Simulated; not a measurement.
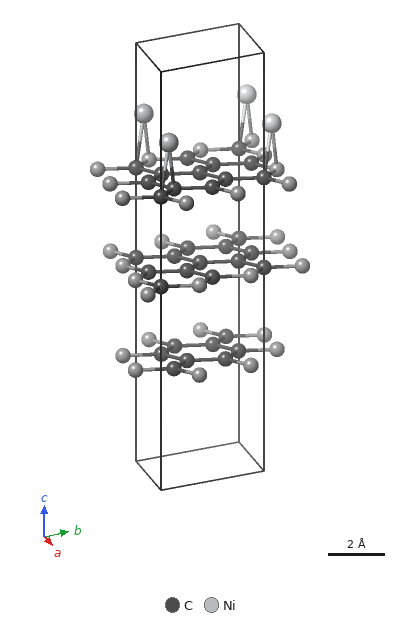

The structure as given in the input (ball-and-stick view of the cell of the calculation, with the vacuum cut short, seen slightly off an axis; neighbours outside the cell are drawn fainter). An atom can appear more than once, as a periodic image. Near neighbours in the periodic cell (some may lie outside the picture): C has 3 C at 1.42 Å; C has 3 C at 1.42 Å and 1 Ni at 2.00 to 2.02 Å; Ni has 2 C at 2.00 to 2.02 Å.

# Run report: NiC24, geometry relaxation (part 1 of 4)

System: NiC24 (slab, 25 atoms in the cell).
Method: DFT PBE+D3(BJ), scalar-relativistic, plane waves, PAW.

The structure derives from an entry of the Crystallography Open Database. The run did not end well. The input holds or restrains some coordinates. It belongs to a series of runs on one base structure; here: Ni put near a bridge C-C site.

Log
```
Engine: dft, x86_64-unknown-linux-gnu
Pseudopotentials: kind: paw
Pseudopotential: C, paw, valence charge 4, recommended cutoff 420 eV (normal), C.paw
Pseudopotential: Ni, paw, valence charge 18, recommended cutoff 420 eV (normal), Ni.paw
Functional definition: PBE
  parameter kappa = 0.804
  parameter beta = 0.06672455060314922
  exchange = pbe_x(kappa = kappa, mu = beta*pi^2/3)
  correlation = pbe_c(beta = beta)
Crystal: 25 atoms, lattice volume = 540.945 Å³
Basis set: ecut = 420 eV, 10543 PW (Γ), exchange–correlation on 72×72×360 points (8 copies of the dense FFT grid, shifted against one another)
Bands: 83, of which v1, the nominal top of the filled ones, is band 57 counted from 1 (56 counted from 0)
Symmetry: 1 space group operations
k-points: 20 of 36 (time reversal used)
Non-local potential: C, projectors of the file, l = 0: 2, l = 1: 2, l = 2: 1
Non-local potential: Ni, projectors of the file, l = 0: 3, l = 1: 2, l = 2: 3, l = 3: 1
PAW form: soft (Blöchl's): semilocal exchange-correlation on the pseudo side does not see the compensation charge
PAW one-centre angular grid: C, 110 points (default); XC on 64 Gauss nodes
PAW one-centre angular grid: Ni, 590 points (default); XC on 64 Gauss nodes
Starting moments: Σ|m| = 2 μB on 1 of 25 sites
Initial wavefunctions: pseudopotential atomic-orbital guess
Functional: x = pbe(κ = 0.804, μ = 0.2195149727645171), c = pbe(β = 0.06672455060314922)
SCF iter   1: F=—  HF=-11875.074430 eV  |F-HF|=—  |Δ(HF+E_count)|=         —  Δρ=4.31e-2 (↑4.23e-2 ↓4.31e-2)  dr2=5.47e1  dr2_m=2.94e-1  M=1.298 μB ∫|m|=1.914 μB  β_m=0.85  ethr=3.10e-3  p=0.000 e·Å  D=3.10e-6 V/Å  ΔV_dip=-0.00 eV  dr2_dipole=6.57e0  V_vac-E_F(+/−)=7.08/7.08 eV  ⟨swp⟩=8.8  Hψ=16684  notcnv=0  defer=330
Mixer restart at iter 1: flushing history
efield: sawtooth ramp at fractional position 0.9777 (placed from the atoms, in the widest stretch of the axis that holds none; the zero of the levels goes with the place), width 0.0400; the density the first Hamiltonian is built on has a dipole p = 0.000 e·Å; the dipole correction subtracts the counter field D = 3.10e-6 V/Å, which shifts the + side's vacuum level by -0.00 eV against the − side's; the planar-averaged density in the ramp window peaks in size at 2.6e-6 e/Å³
preconditioner: auto → LDOS  [metal: Δε(μ)=0.011 eV  Ē_g=15.248 eV  σ=0.050 eV  W_gap=0.12  n_scr=94 (ndim 8)  ℏωp=16.4 eV  f_vac=0.545  D(μ)=11.37/eV (n_scr^D=80)]
spin=Collinear: LDOS preconditioning applied to the charge; magnetization (m = ρ↑ − ρ↓) channel mixes plain (no charge-response kernel on spin).
SCF iter   2: F=—  HF=-11866.503419 eV  |F-HF|=—  |Δ(HF+E_count)|=    8.57e0  Δρ=3.02e-2 (↑3.02e-2 ↓2.77e-2)  dr2=2.36e1  dr2_m=2.09e-1  M=1.152 μB ∫|m|=1.681 μB  β_m=0.57  ethr=3.10e-3  p=0.166 e·Å  D=5.55e-2 V/Å  ΔV_dip=-1.43 eV  dr2_dipole=2.06e0  V_vac-E_F(+/−)=4.61/6.03 eV  ⟨swp⟩=3.9  Hψ=6672  notcnv=0  defer=707
density mixer auto → msr1: a metal under ldos (density of states about μ 0.79 of a free-electron gas's, 94 screened modes)
SCF iter   3: F=—  HF=-11861.542369 eV  |F-HF|=—  |Δ(HF+E_count)|=    4.96e0  Δρ=1.04e-2 (↑7.70e-3 ↓1.04e-2)  dr2=3.53e0  dr2_m=2.33e-1  M=0.849 μB ∫|m|=1.081 μB  β_m=0.69  ethr=3.10e-3  p=0.318 e·Å  D=1.06e-1 V/Å  ΔV_dip=-2.73 eV  dr2_dipole=1.11e0  V_vac-E_F(+/−)=2.08/4.82 eV  ⟨swp⟩=5.3  Hψ=7835  notcnv=0  defer=769
SCF iter   4: F=—  HF=-11861.568953 eV  |F-HF|=—  |Δ(HF+E_count)|=   2.66e-2  Δρ=6.61e-3 (↑6.38e-3 ↓6.61e-3)  dr2=1.47e-1  dr2_m=1.79e-1  M=0.620 μB ∫|m|=0.952 μB  β_m=0.80  ethr=3.10e-3  p=0.142 e·Å  D=4.73e-2 V/Å  ΔV_dip=-1.22 eV  dr2_dipole=2.04e-2  V_vac-E_F(+/−)=2.93/4.14 eV  ⟨swp⟩=3.3  Hψ=4452  notcnv=0  defer=775
SCF iter   5: F=—  HF=-11862.070549 eV  |F-HF|=—  |Δ(HF+E_count)|=         —  Δρ=1.30e-2 (↑7.55e-3 ↓1.30e-2)  dr2=9.30e0  dr2_m=4.53e-1  M=0.394 μB ∫|m|=0.549 μB  β_m=0.80  ethr=1.29e-4  p=0.340 e·Å  D=1.14e-1 V/Å  ΔV_dip=-2.93 eV  dr2_dipole=5.87e0  V_vac-E_F(+/−)=2.95/5.88 eV  ⟨swp⟩=4.8  Hψ=6807  notcnv=0  defer=761
SCF iter   6: F=—  HF=-11862.064386 eV  |F-HF|=—  |Δ(HF+E_count)|=   6.16e-3  Δρ=6.28e-3 (↑6.28e-3 ↓4.27e-3)  dr2=7.71e-1  dr2_m=1.33e-2  M=0.266 μB ∫|m|=0.408 μB  β_m=0.74  ethr=1.29e-4  p=0.185 e·Å  D=6.19e-2 V/Å  ΔV_dip=-1.59 eV  dr2_dipole=1.19e-1  V_vac-E_F(+/−)=3.79/5.38 eV  ⟨swp⟩=3.5  Hψ=6715  notcnv=0  defer=799
SCF iter   7: F=—  HF=-11862.072501 eV  |F-HF|=—  |Δ(HF+E_count)|=   8.12e-3  Δρ=5.88e-3 (↑3.45e-3 ↓5.88e-3)  dr2=7.49e-1  dr2_m=8.02e-2  M=0.004 μB ∫|m|=0.160 μB  β_m=0.56  ethr=1.29e-4  p=-0.113 e·Å  D=-3.79e-2 V/Å  ΔV_dip=0.98 eV  dr2_dipole=3.46e-1  V_vac-E_F(+/−)=4.10/3.13 eV  ⟨swp⟩=4.0  Hψ=7376  notcnv=0  defer=781
SCF iter   8: F=—  HF=-11861.936672 eV  |F-HF|=—  |Δ(HF+E_count)|=   1.36e-1  Δρ=4.13e-3 (↑2.78e-3 ↓4.13e-3)  dr2=3.53e-1  dr2_m=4.71e-2  M=0.002 μB ∫|m|=0.139 μB  β_m=0.77  ethr=1.29e-4  p=-0.000 e·Å  D=-6.28e-5 V/Å  ΔV_dip=0.00 eV  dr2_dipole=1.72e-1  V_vac-E_F(+/−)=3.98/3.98 eV  ⟨swp⟩=2.5  Hψ=5098  notcnv=0  defer=783
SCF iter   9: F=—  HF=-11861.903327 eV  |F-HF|=—  |Δ(HF+E_count)|=   3.33e-2  Δρ=1.51e-3 (↑1.51e-3 ↓1.26e-3)  dr2=2.17e-1  dr2_m=2.47e-3  M=0.098 μB ∫|m|=0.154 μB  β_m=0.61  ethr=1.29e-4  p=0.082 e·Å  D=2.73e-2 V/Å  ΔV_dip=-0.70 eV  dr2_dipole=2.16e-2  V_vac-E_F(+/−)=3.55/4.26 eV  ⟨swp⟩=2.8  Hψ=4847  notcnv=0  defer=788
SCF iter  10: F=—  HF=-11861.878233 eV  |F-HF|=—  |Δ(HF+E_count)|=   2.51e-2  Δρ=6.57e-4 (↑5.84e-4 ↓6.57e-4)  dr2=1.17e-1  dr2_m=2.58e-4  M=0.087 μB ∫|m|=0.129 μB  β_m=0.80  ethr=1.29e-4  p=0.106 e·Å  D=3.54e-2 V/Å  ΔV_dip=-0.91 eV  dr2_dipole=3.16e-2  V_vac-E_F(+/−)=3.46/4.37 eV  ⟨swp⟩=2.3  Hψ=4180  notcnv=0  defer=788
SCF iter  11: F=—  HF=-11861.866740 eV  |F-HF|=—  |Δ(HF+E_count)|=   1.15e-2  Δρ=5.83e-4 (↑5.83e-4 ↓3.19e-4)  dr2=2.01e-2  dr2_m=2.58e-4  M=0.034 μB ∫|m|=0.079 μB  β_m=0.85  ethr=1.03e-4  p=0.096 e·Å  D=3.22e-2 V/Å  ΔV_dip=-0.83 eV  dr2_dipole=1.31e-2  V_vac-E_F(+/−)=3.42/4.24 eV  ⟨swp⟩=2.3  Hψ=3520  notcnv=0  defer=788
SCF iter  12: F=—  HF=-11861.865033 eV  |F-HF|=—  |Δ(HF+E_count)|=   1.71e-3  Δρ=1.91e-4 (↑1.45e-4 ↓1.91e-4)  dr2=3.08e-3  dr2_m=1.76e-5  M=0.038 μB ∫|m|=0.068 μB  β_m=0.79  ethr=1.76e-5  p=0.121 e·Å  D=4.06e-2 V/Å  ΔV_dip=-1.04 eV  dr2_dipole=1.41e-3  V_vac-E_F(+/−)=3.23/4.27 eV  ⟨swp⟩=2.1  Hψ=4014  notcnv=0  defer=792
SCF iter  13: F=—  HF=-11861.864831 eV  |F-HF|=—  |Δ(HF+E_count)|=   2.02e-4  Δρ=1.92e-4 (↑1.49e-4 ↓1.92e-4)  dr2=6.68e-4  dr2_m=9.81e-6  M=0.041 μB ∫|m|=0.066 μB  β_m=0.67  ethr=2.70e-6  p=0.131 e·Å  D=4.37e-2 V/Å  ΔV_dip=-1.12 eV  dr2_dipole=1.67e-5  V_vac-E_F(+/−)=3.16/4.28 eV  ⟨swp⟩=2.0  Hψ=4921  notcnv=0  defer=792
SCF iter  14: F=—  HF=-11861.864770 eV  |F-HF|=—  |Δ(HF+E_count)|=   6.13e-5  Δρ=3.84e-5 (↑3.84e-5 ↓3.42e-5)  dr2=2.53e-4  dr2_m=8.39e-7  M=0.039 μB ∫|m|=0.064 μB  β_m=0.69  ethr=5.86e-7  p=0.131 e·Å  D=4.39e-2 V/Å  ΔV_dip=-1.13 eV  dr2_dipole=1.88e-4  V_vac-E_F(+/−)=3.15/4.28 eV  ⟨swp⟩=2.0  Hψ=4834  notcnv=0  defer=792
SCF iter  15: F=—  HF=-11861.864780 eV  |F-HF|=—  |Δ(HF+E_count)|=   9.92e-6  Δρ=3.44e-5 (↑3.26e-5 ↓3.44e-5)  dr2=6.35e-5  dr2_m=1.54e-6  M=0.043 μB ∫|m|=0.066 μB  β_m=0.57  ethr=2.22e-7  p=0.133 e·Å  D=4.46e-2 V/Å  ΔV_dip=-1.15 eV  dr2_dipole=2.12e-5  V_vac-E_F(+/−)=3.13/4.28 eV  ⟨swp⟩=1.9  Hψ=3550  notcnv=0  defer=792
SCF iter  16: F=—  HF=-11861.864779 eV  |F-HF|=—  |Δ(HF+E_count)|=   6.93e-7  Δρ=2.41e-5 (↑2.03e-5 ↓2.41e-5)  dr2=3.12e-5  dr2_m=9.52e-7  M=0.043 μB ∫|m|=0.066 μB  β_m=0.67  ethr=5.57e-8  p=0.134 e·Å  D=4.47e-2 V/Å  ΔV_dip=-1.15 eV  dr2_dipole=1.39e-5  V_vac-E_F(+/−)=3.13/4.28 eV  ⟨swp⟩=1.7  Hψ=3400  notcnv=0  defer=792
SCF iter  17: F=—  HF=-11861.864782 eV  |F-HF|=—  |Δ(HF+E_count)|=   2.63e-6  Δρ=1.75e-5 (↑1.75e-5 ↓1.47e-5)  dr2=5.26e-6  dr2_m=1.62e-7  M=0.044 μB ∫|m|=0.066 μB  β_m=0.52  ethr=2.74e-8  p=0.134 e·Å  D=4.48e-2 V/Å  ΔV_dip=-1.15 eV  dr2_dipole=2.02e-7  V_vac-E_F(+/−)=3.13/4.28 eV  ⟨swp⟩=2.0  Hψ=3549  notcnv=0  defer=792
SCF iter  18: F=—  HF=-11861.864782 eV  |F-HF|=—  |Δ(HF+E_count)|=   2.85e-7  Δρ=6.19e-6 (↑4.98e-6 ↓6.19e-6)  dr2=3.29e-7  dr2_m=9.91e-8  M=0.044 μB ∫|m|=0.066 μB  β_m=0.55  ethr=4.62e-9  p=0.134 e·Å  D=4.48e-2 V/Å  ΔV_dip=-1.15 eV  dr2_dipole=1.24e-7  V_vac-E_F(+/−)=3.13/4.28 eV  ⟨swp⟩=2.0  Hψ=4691  notcnv=0  defer=792
SCF iter  19: F=—  HF=-11861.864782 eV  |F-HF|=—  |Δ(HF+E_count)|=   4.98e-7  Δρ=4.81e-6 (↑4.81e-6 ↓3.81e-6)  dr2=1.95e-7  dr2_m=4.20e-8  M=0.045 μB ∫|m|=0.067 μB  β_m=0.70  ethr=2.88e-10  p=0.134 e·Å  D=4.48e-2 V/Å  ΔV_dip=-1.15 eV  dr2_dipole=6.60e-10  V_vac-E_F(+/−)=3.13/4.28 eV  ⟨swp⟩=46.1  Hψ=44642  notcnv=0
SCF iter  20: F=—  HF=-11861.864782 eV  |F-HF|=—  |Δ(HF+E_count)|=   2.49e-7  Δρ=3.01e-6 (↑3.01e-6 ↓2.13e-6)  dr2=6.65e-8  dr2_m=2.80e-8  M=0.045 μB ∫|m|=0.067 μB  β_m=0.85  ethr=1.71e-10  p=0.134 e·Å  D=4.48e-2 V/Å  ΔV_dip=-1.15 eV  dr2_dipole=2.69e-8  V_vac-E_F(+/−)=3.13/4.28 eV  ⟨swp⟩=20.2  Hψ=23610  notcnv=0
SCF iter  21: F=-11861.864782 eV  HF=-11861.864782 eV  |F-HF|=5.51e-8  |Δ(HF+E_count)|=   1.57e-7  Δρ=3.07e-6 (↑3.07e-6 ↓1.50e-6)  dr2=8.18e-8  dr2_m=1.01e-8  M=0.045 μB ∫|m|=0.068 μB  ethr=5.83e-11  p=0.134 e·Å  D=4.48e-2 V/Å  ΔV_dip=-1.15 eV  dr2_dipole=1.13e-9  V_vac-E_F(+/−)=3.13/4.28 eV  ⟨swp⟩=17.9  Hψ=22210  notcnv=0
SCF 1 converged in 21 iterations: F = -11861.864782 eV  dr2 = 8.18e-8
  greatest PAW one-centre occupation: 1.003 electrons in one spin orbital (limit 2), on the Ni atom at site 24 (counted from 0), in its partial waves of l = 1
relax step   1: F+E_penalty+E_count = -11861.86478242 eV  Δ(F+E_penalty+E_count) = +0.000e0 eV  max|allowed force component| = 7.807e-1 eV/Å  Δτ_max = 0.0000 Å  (21 SCF iters, dr2 threshold 1.00e-5 eV, accepted)
Initial density: handed on by an earlier stage of this run
Starting moments: Σ|m| = 2 μB on 1 of 25 sites; this step starts from the density that it was given
Initial wavefunctions: those handed on with the density
iter 1 solved again at ethr=5.96e-5 eV; its pass at ethr=3.10e-3 eV (dr2=6.80e-2 eV) is discarded
```

The PBE+D3(BJ) relaxation behind this (25 atoms in its input) was stopped at its time limit after 18 min of wall time on 4 threads of AMD EPYC (Zen 3), with a peak memory of 2.2 GiB. Command: `dft run input.yaml --threads 4 --pin off --max-ram 10240MiB --backend cpu --events-out ev --progress --plain --runs-dir out`. The host was shared, so the time is rough. The program was a development build.
